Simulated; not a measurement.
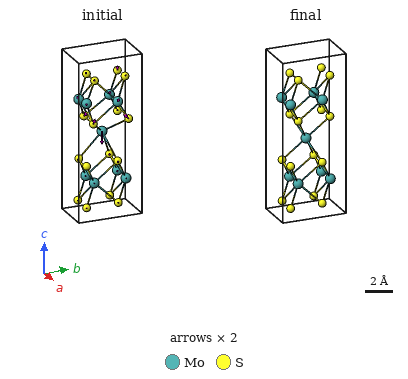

The structure of a defect cell of composition Mo$_{9}$S$_{16}$ (cell charge +1) before (left) and after (right) a relaxation, at one scale. The purple arrows give the displacements, 2 times their true length.

A ball-and-stick model of the cell of the calculation (origin shifted), seen slightly off an axis.

Case: Mo interstitial, charge +1, atoms relaxed at the host's cell.

All numbers below come from DFT PBE+D3(BJ), scalar-relativistic, plane waves, PAW. Set-up: plane-wave cutoff 420 eV; k-point mesh 3 × 3 × 2; occupations gaussian; smearing width 0.01 eV; mesh shifted by (0, 0, 0.5); collinear spin; atoms relaxed in a fixed cell; force threshold 0.025 eV/Å; at most 45 steps.

**Summarise the run.**

After 14 geometry steps the energy has fallen by 0.539 eV per cell of the calculation. Largest force component: 0.67 eV/Å at the start, 0.0067 eV/Å at the end. A Mo atom moves most: 0.53 Å along −c. By element the largest moves are Mo 0.53 Å, S 0.28 Å. The lattice vectors keep their values. Near-neighbour distances that change, for instance: Mo–Mo 3.047 → 3.651 Å, S–S 2.772 → 3.141 Å, Mo–S 2.680 → 2.414 Å, Mo–S 2.217 → 2.413 Å. Among the angles between lasting bonds that change: S–Mo–S 154.5° → 180.0°, Mo–S–Mo 154.5° → 179.7°, S–Mo–S 105.4° → 81.7°. The run took 6.1 min on 4 threads of Arm Neoverse V2, with other jobs on the host, peak memory 1.6 GiB.

Limits of the set-up: the periodic images lie only 6.3 Å apart, so the values are limited by the cell's size; the cell is charged, on a uniform background, and energies carry no finite-size correction.
